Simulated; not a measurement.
**Geometry relaxation of Zr₉S₁₉ (charge −1) (part 2 of 4)**

Continued. System: Zr₉S₁₉ (defect cell, 28 atoms in the cell, total charge −1). Method: DFT PBE, scalar-relativistic, plane waves, PAW, spin-polarised; cutoff 420 eV, 2×2×2 k-mesh, Gaussian smearing of 0.01 eV, collinear spins. The structure derives from a Materials Project entry. It belongs to a series of runs on one base structure; here: S interstitial, charge -1, atoms relaxed at the host's cell.

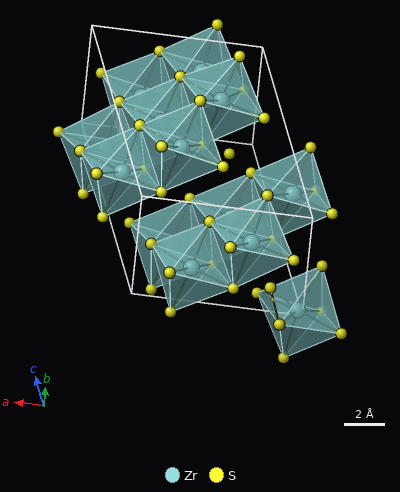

Fig. 1: The geometry at step 9 of the log (polyhedral view of the cell of the calculation, seen at an oblique angle; polyhedra are completed across the faces of the cell).

## Output, continued
```
SCF iter   1: F=—  HF=-54828.178050 eV  |F-HF|=—  |Δ(HF+E_count)|=         —  Δρ=1.46e-4 (↑1.45e-4 ↓1.46e-4)  dr2=5.84e-4  dr2_m=8.12e-7  M=0.000 μB ∫|m|=0.001 μB  β_m=0.65  ethr=2.32e-6  ⟨swp⟩=3.0  Hψ=2218  notcnv=0  defer=164
preconditioner: auto → Resta (q_TF=auto, 2.247 Å⁻¹)  ε∞=6.3  [insulator: Δε(μ)=0.074 eV  Ē_g=7.378 eV  σ=0.010 eV  W_gap=1.00  n_scr=136 (ndim 8)  ℏωp=17.1 eV  f_vac=0.125  D(μ)=0.00/eV (n_scr^D=0)  ε∞_Penn≈6.3]
spin=Collinear: Resta preconditioning applied to the charge; magnetization (m = ρ↑ − ρ↓) channel mixes plain (no charge-response kernel on spin).
SCF iter   2: F=—  HF=-54828.178807 eV  |F-HF|=—  |Δ(HF+E_count)|=   7.56e-4  Δρ=5.49e-5 (↑5.45e-5 ↓5.49e-5)  dr2=6.74e-5  dr2_m=1.73e-7  M=0.000 μB ∫|m|=0.000 μB  β_m=0.60  ethr=2.62e-7  ⟨swp⟩=2.0  Hψ=1890  notcnv=0  defer=164
SCF iter   3: F=—  HF=-54828.178805 eV  |F-HF|=—  |Δ(HF+E_count)|=   1.91e-6  Δρ=1.84e-5 (↑1.83e-5 ↓1.84e-5)  dr2=1.46e-5  dr2_m=2.23e-8  M=0.000 μB ∫|m|=0.000 μB  β_m=0.62  ethr=3.02e-8  ⟨swp⟩=2.0  Hψ=1724  notcnv=0  defer=164
SCF iter   4: F=—  HF=-54828.178805 eV  |F-HF|=—  |Δ(HF+E_count)|=   1.85e-7  Δρ=6.88e-6 (↑6.86e-6 ↓6.88e-6)  dr2=2.18e-6  dr2_m=3.60e-9  M=0.000 μB ∫|m|=0.000 μB  β_m=0.71  ethr=6.53e-9  ⟨swp⟩=2.5  Hψ=1590  notcnv=0  defer=164
SCF iter   5: F=—  HF=-54828.178805 eV  |F-HF|=—  |Δ(HF+E_count)|=   1.26e-7  Δρ=2.30e-6 (↑2.27e-6 ↓2.30e-6)  dr2=3.65e-7  dr2_m=2.68e-10  M=0.000 μB ∫|m|=0.000 μB  β_m=0.75  ethr=9.76e-10  ⟨swp⟩=2.0  Hψ=1724  notcnv=0  defer=164
SCF iter   6: F=-54828.178805 eV  HF=-54828.178805 eV  |F-HF|=3.84e-9  |Δ(HF+E_count)|=   4.02e-8  Δρ=9.06e-7 (↑8.96e-7 ↓9.06e-7)  dr2=5.21e-8  dr2_m=1.23e-11  M=0.000 μB ∫|m|=0.000 μB  ethr=4.48e-11  ⟨swp⟩=11.5  Hψ=7965  notcnv=0
the starting moments were not kept: the SCF closed with an absolute magnetisation of 8.3e-6 μB, where they sum to 1 μB in size (5 sites). That is at most 0.1 of that sum. Measured as dr2_m measures the in/out step, that magnetisation stands 2.1e-12 eV from none, at or under the dr2_threshold of 1.0e-7 eV: it is no larger than a step whose dr2_m would equal this threshold.
SCF 9 converged in 6 iterations: F = -54828.178805 eV  dr2 = 5.21e-8
relax step   9: F+E_penalty+E_count = -54828.17880474 eV  Δ(F+E_penalty+E_count) = -6.582e-4 eV  max|allowed force component| = 1.781e-2 eV/Å  Δτ_max = 0.0072 Å  (6 SCF iters, accepted)
```

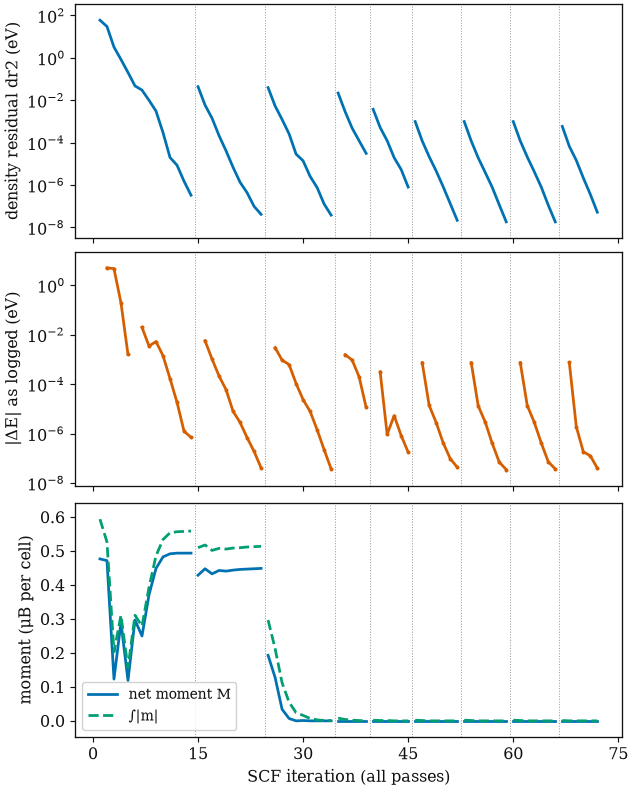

Fig. 2: Convergence of the self-consistent field: density residual dr2, size of the energy change and magnetic moment against the SCF iteration. The dotted lines part the SCF passes of the relaxation: geometry steps, rejected trials and re-solves on a re-selected basis. The 9 passes take 5 to 14 iterations each, 72 in all. The net moment goes from 0.5 to 0.0 μB per cell, and ∫|m| falls to zero.

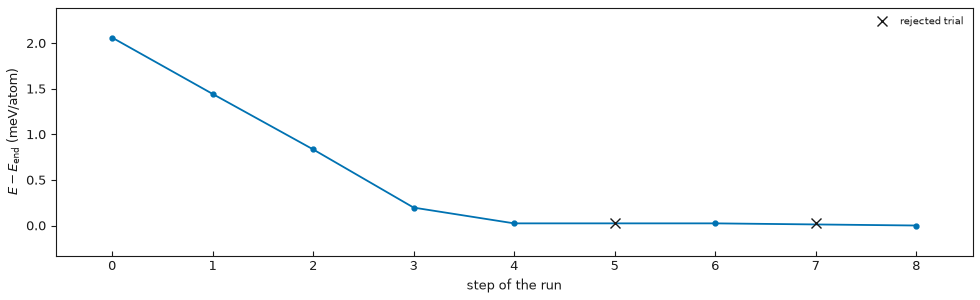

Fig. 3: Progress of the relaxation, step by step (the first geometry is step 0 here and step 1 in the log).

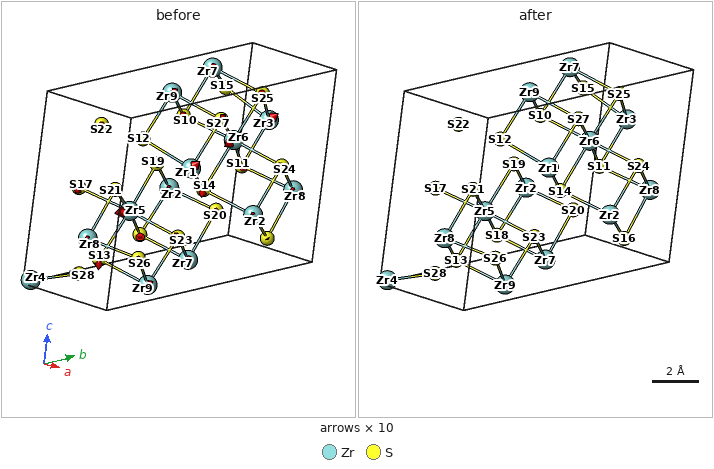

Fig. 4: Before (left) and after (right) the relaxation, at one scale (ball-and-stick view of the cell of the calculation, seen slightly off an axis). The red arrows give the displacements, magnified 10 times. Over 8 geometry steps the energy falls by 2.1 meV per atom. Largest force component: 0.27 eV/Å at the start, 0.018 eV/Å at the end. The line search rejected the trial steps at points 5, 7 (counted from 0) and went back. The largest move is that of Zr5, 0.083 Å. Largest moves by element: Zr 0.083 Å, S 0.051 Å. The cell stays as it was. Among the contacts that change: Zr5–S17 2.623 → 2.562 Å, Zr1–S17 2.559 → 2.614 Å, Zr3–S22 2.660 → 2.615 Å, Zr5–S23 2.550 → 2.592 Å. Among the angles that change: S14–Zr1–S17 97.8° → 94.5°, S11–Zr3–S17 97.8° → 94.6°, S25–Zr6–S27 96.1° → 92.9°. (Atoms are counted from 1 in the order of the input.)

```
SCF converged after 6 iterations
Magnetization: 0.0000 μB (111.5000 up, 111.5000 down)
Absolute magnetization: 0.0000 μB (∫|ρ↑−ρ↓|, with the PAW one-centre terms)
Spin contamination: 0.0000 ħ² per cell (⟨S²⟩ above its minimum at these occupations)
Per-site moments (μB) at R_I (Å): [(2.6960314799909036e-7, 1.0284766067551963), (-1.748038474430778e-7, 1.0388588232458948), (3.189705462536896e-7, 1.0281573594600721), (1.3960833536294955e-7, 1.034915918514263), (-1.683603827093585e-7, 1.0536375187554212), (3.205825747842888e-7, 1.05327223683082), (-1.4696519753386466e-7, 1.0500758905649523), (-1.3973382185900476e-7, 1.0392654952445883), (-1.5013261312826187e-7, 1.0495024028413897), (-9.58511553977519e-8, 1.0644347872230033), (-1.720738003596822e-8, 1.0281573594600721), (-6.594010773143765e-9, 1.0441385395028684), (8.225404632149024e-8, 1.0495024028413897), (1.163346114378952e-8, 1.0284766067551963), (-1.7360853010452355e-8, 1.0444577160290784), (4.2076355198740965e-8, 1.0448902599768244), (-6.459249157166334e-8, 1.0569814990755875), (1.621366492922022e-8, 1.0500758905649523), (-1.9492200913771848e-9, 1.0536375187554212), (1.4660619250189237e-8, 1.0388588232458948), (-2.9572051432069166e-9, 1.053832755402317), (-4.5007848108068366e-7, 0.8416707737106431), (1.0003495035565983e-8, 1.0599098321197222), (7.363642269017936e-9, 1.05327223683082), (-2.2601631688590327e-8, 1.0563871603391333), (-2.9648695313588477e-9, 1.0392654952445883), (-4.9594637528431154e-8, 1.056258622663152), (5.97700072134279e-8, 0.8416707737106431)]
Free energy (F): -54828.178805 eV
Harris-Foulkes:  -54828.178805 eV  (|F-HF|=3.84e-9)
Internal energy: -54828.178805 eV  (E = F + TS)
E sigma→0 (E₀):  -54828.178805 eV
Fermi energy:    6.637680 eV
--- Per-component energies (eV) ---
  E_band       = -1808.080117
  E_kinetic    = 5040.263941
  E_local      = -15109.823433  (includes V_loc(G=0)·N_el)
  E_nonlocal   = 1243.888536
  E_hartree    = 5613.669671
  E_xc         = -3316.894862
  E_vxc        = -3400.338423  (∫ρ·V_xc dr)
  E_paw        = -37986.202012  (= ΣΔE_a)
  E_vpaw       = -809.411472  (= ΣTr[D̂ρ^β])
  E_aug_tail   = 0.000247  (compensation charges beyond the density's cutoff)
  E_ewald      = -10313.080892
  E_smearing   = -0.000000  (= −TS)
  E_closure    = 0.000000  (closes the sum)
  E_deformation_potential = -12.637471  (in the stress; not in F)
  Σ components = -54828.178805   (vs F -54828.178805, Δ=0.00e0)
--- Forces (eV/Å), atoms counted from 1 ---
  atom   1  Zr    -0.00683704     0.00630169    -0.00163357
  atom   2  Zr    -0.00783304     0.00119441    -0.00428263
  atom   3  Zr     0.00210576     0.00191378    -0.00286158
  atom   4  Zr     0.00184885     0.00792328     0.01588768
  atom   5  Zr    -0.00033674     0.00118054     0.00385552
  atom   6  Zr    -0.00258788    -0.00216534    -0.00382812
  atom   7  Zr    -0.00056946    -0.00201880    -0.00247638
  atom   8  Zr     0.00739821     0.00274008    -0.00529721
  atom   9  Zr     0.00111848    -0.00069596     0.00008820
  atom  10  S     -0.00001025     0.00361697    -0.00168554
  atom  11  S     -0.00026949     0.00026135    -0.00099334
  atom  12  S      0.00247409    -0.00199030     0.00047640
  atom  13  S      0.00245468    -0.00134961    -0.00493099
  atom  14  S      0.00207950    -0.00256956    -0.00358156
  atom  15  S      0.00005265    -0.00018498     0.00051073
  atom  16  S      0.00016982    -0.00781810    -0.00116676
  atom  17  S      0.00115785    -0.00017753     0.00043756
  atom  18  S     -0.00232454    -0.00094931    -0.00098451
  atom  19  S     -0.00124300     0.00038748    -0.00090295
  atom  20  S      0.00015417    -0.00022015     0.00506464
  atom  21  S      0.00350197     0.00257370    -0.00146267
  atom  22  S      0.00127952     0.00750605     0.00333369
  atom  23  S      0.00009524    -0.00040628     0.00293488
  atom  24  S     -0.00129775     0.00389028     0.00470755
  atom  25  S     -0.00009422     0.00100920     0.00260336
  atom  26  S     -0.00145152    -0.00375200     0.00350474
  atom  27  S      0.00189758     0.00160380    -0.00206946
  atom  28  S     -0.00293687    -0.01781019    -0.00528754
  max |Σ_I F_I| component: 3.99e-5 eV/Å
--- Charged-cell corrections in eV (Makov–Payne, q = -1.000 e, ε = [53.019, 53.019, 3.728]) ---
  F (periodic)     = -54828.178805  (uncorrected; the corrections below are reported, never added to it)
  E_corr1          = +0.066051  (monopole, q²α_M/2ε̄L, of the cell on which ε is isotropic)
  F Makov-Payne    = -54828.112754  (F + E_corr1; no measured alignment; for a localised charge, not one spread in a band: unchecked)
  no potential alignment in this run, which stands beside a crystal: run the host's input off dft write-host-input, and read the two finished runs by dft place-levels (neither reads a slab, a wire or a sheet, whose cell leaves a vacuum)
--- Band table (eV; the first three rows and the last of 8) ---
  k-point 0 ↑: bands = ["-43.4364", "-43.4300", "-43.4275", "-43.3443", "-43.3313", "-43.3059", "-43.3005", "-43.2923", "-43.2905", "-21.5547", "-21.5303", "-21.5225", "-21.5089", "-21.4913", "-21.4904", "-21.4766", "-21.4713", "-21.4620", "-21.4525", "-21.4523", "-21.4472", "-21.4361", "-21.3859", "-21.3753", "-21.3564", "-21.3545", "-21.3489", "-21.3451", "-21.3298", "-21.3177", "-21.3050", "-21.3026", "-21.2983", "-21.2807", "-21.2716", "-21.2658", "-9.1148", "-6.9367", "-6.2897", "-6.2843", "-6.2511", "-6.2232", "-6.1958", "-6.1270", "-5.9526", "-5.9304", "-5.9072", "-5.8881", "-5.8782", "-5.8619", "-5.8539", "-5.8373", "-5.8015", "-5.7853", "-4.7817", "0.4945", "1.1982", "1.2917", "1.6668", "1.7315", "1.7387", "1.8197", "1.8960", "1.9587", "2.0621", "2.1402", "2.1857", "2.2193", "2.2668", "2.3087", "2.3457", "2.3929", "2.4688", "2.4949", "2.6688", "2.7686", "2.7724", "2.8180", "2.8833", "2.9678", "2.9704", "2.9868", "3.0585", "3.0902", "3.1110", "3.1254", "3.2121", "3.2231", "3.2907", "3.5167", "3.5879", "3.5981", "3.7498", "3.7618", "3.8830", "4.0838", "4.2533", "4.3316", "4.3566", "4.3749", "4.4211", "4.4377", "4.4710", "4.5054", "4.6149", "4.6156", "4.6584", "5.0715", "5.2773", "5.2879", "5.5612", "6.6007", "6.6747", "6.7386", "6.7892", "6.9098", "7.0843", "7.1699", "7.2887", "7.8109", "7.8883", "8.0827", "8.2673", "8.3220", "8.3503", "8.4979", "8.5226", "8.5272", "8.5663", "8.5742", "8.5816", "8.6644", "8.7278", "8.8494", "8.8725", "8.9711", "8.9964", "9.3010", "9.6158", "10.0513"]
  k-point 1 ↑: bands = ["-43.4363", "-43.4301", "-43.4275", "-43.3443", "-43.3312", "-43.3061", "-43.3005", "-43.2922", "-43.2905", "-21.5729", "-21.5529", "-21.5426", "-21.5267", "-21.4897", "-21.4791", "-21.4712", "-21.4599", "-21.4531", "-21.4441", "-21.4280", "-21.4086", "-21.3944", "-21.3887", "-21.3746", "-21.3706", "-21.3613", "-21.3496", "-21.3465", "-21.3366", "-21.3201", "-21.3164", "-21.3045", "-21.3031", "-21.2874", "-21.2826", "-21.2685", "-9.1133", "-6.7615", "-6.6465", "-6.3482", "-6.2617", "-6.1433", "-6.0910", "-6.0611", "-6.0098", "-6.0083", "-5.9469", "-5.9392", "-5.9120", "-5.8330", "-5.8225", "-5.7663", "-5.7539", "-5.6675", "-4.8007", "0.5079", "1.0917", "1.1753", "1.3515", "1.5987", "1.6087", "1.8677", "1.9413", "2.0161", "2.1371", "2.1512", "2.2424", "2.3123", "2.3327", "2.3726", "2.3747", "2.4561", "2.5483", "2.6742", "2.7214", "2.7940", "2.7966", "2.9424", "2.9547", "2.9772", "3.0078", "3.0774", "3.1088", "3.2103", "3.2528", "3.2638", "3.3389", "3.3790", "3.3964", "3.4338", "3.5598", "3.6296", "3.6309", "3.7363", "3.7501", "3.8575", "3.9066", "4.0151", "4.0984", "4.1761", "4.2533", "4.2823", "4.3516", "4.6138", "4.6337", "4.7588", "4.8049", "4.9216", "5.0643", "5.2671", "5.7605", "6.5391", "6.9485", "7.0913", "7.2554", "7.3337", "7.3465", "7.4196", "7.5266", "7.6250", "7.7067", "7.8293", "7.8756", "7.9071", "8.1847", "8.2465", "8.3288", "8.4395", "8.5178", "8.6125", "8.7884", "8.8632", "8.8857", "8.8895", "8.9319", "8.9516", "9.0243", "9.2649", "9.5878", "9.7394"]
  k-point 2 ↑: bands = ["-43.4363", "-43.4300", "-43.4276", "-43.3443", "-43.3312", "-43.3060", "-43.3006", "-43.2922", "-43.2904", "-21.5807", "-21.5486", "-21.5419", "-21.5123", "-21.4991", "-21.4799", "-21.4651", "-21.4584", "-21.4535", "-21.4480", "-21.4242", "-21.4187", "-21.4096", "-21.3950", "-21.3712", "-21.3603", "-21.3507", "-21.3486", "-21.3461", "-21.3336", "-21.3234", "-21.3139", "-21.3012", "-21.2967", "-21.2932", "-21.2868", "-21.2730", "-9.1136", "-6.7522", "-6.6465", "-6.3433", "-6.2846", "-6.1454", "-6.0634", "-6.0493", "-6.0295", "-6.0041", "-5.9639", "-5.9539", "-5.8941", "-5.8229", "-5.8094", "-5.7976", "-5.7612", "-5.6589", "-4.7904", "0.5039", "0.9631", "1.1887", "1.4975", "1.6058", "1.6741", "1.8419", "1.9199", "2.0127", "2.1042", "2.1861", "2.2602", "2.2900", "2.3309", "2.3413", "2.3693", "2.4259", "2.5225", "2.5966", "2.7076", "2.7708", "2.8602", "2.8851", "2.9321", "2.9905", "3.0177", "3.1045", "3.1445", "3.2343", "3.2726", "3.3010", "3.3633", "3.3951", "3.4196", "3.4723", "3.5452", "3.5741", "3.6300", "3.7009", "3.8065", "3.8574", "3.9679", "4.0143", "4.1378", "4.1846", "4.2158", "4.3174", "4.3984", "4.5387", "4.6565", "4.7367", "4.8005", "4.8663", "5.0348", "5.2265", "5.6295", "6.7014", "6.9698", "7.1282", "7.1959", "7.2920", "7.3375", "7.3974", "7.4867", "7.5955", "7.6876", "7.7535", "7.8613", "7.8807", "8.2667", "8.3719", "8.4274", "8.4830", "8.5411", "8.6595", "8.7577", "8.8764", "8.8961", "8.9428", "8.9544", "8.9928", "9.0725", "9.1208", "9.5431", "9.7118"]
```

The PBE relaxation behind this (28 atoms in its input) took 6.1 min on 4 threads of Intel Xeon Platinum 8488C (Sapphire Rapids), with a peak memory of 2.4 GiB. Launch command: `dft run input.yaml --threads 4 --pin off --max-ram 10240MiB --backend cpu --events-out ev --progress --plain --runs-dir out`. The machine was shared, and the program was a development build.
